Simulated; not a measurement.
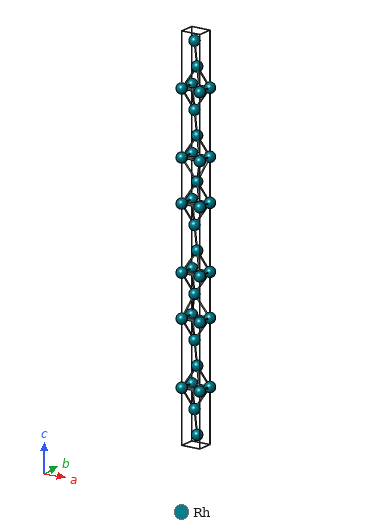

View slightly off an axis, drawn as a ball-and-stick model. The edges of the conventional unit cell are marked. Cell: a = 2.708 Å, b = 2.708 Å, c = 39.802 Å, α = 90.00°, β = 90.00°, γ = 120.00°.

What is this?

- The element is rhodium.
- It is rhombohedral (trigonal R), space group R-3m (No. 166).
- The cell holds 18 atoms.
- Rh bonds to twelve Rh at about 2.7 Å.
- The bonds build a three-dimensional framework.

It goes back to a structure as deposited in the Crystallography Open Database. The cell was then strained or its atoms displaced on purpose. The program was used for an electronic-structure calculation on it.

Run time: the PBE single point behind this (6 atoms in its input) took 93 s of wall time on 2 threads of virtual AMD Turin (Zen 5), with a peak memory of 2.6 GiB. The host was shared, so the time is rough. The program was a development build.
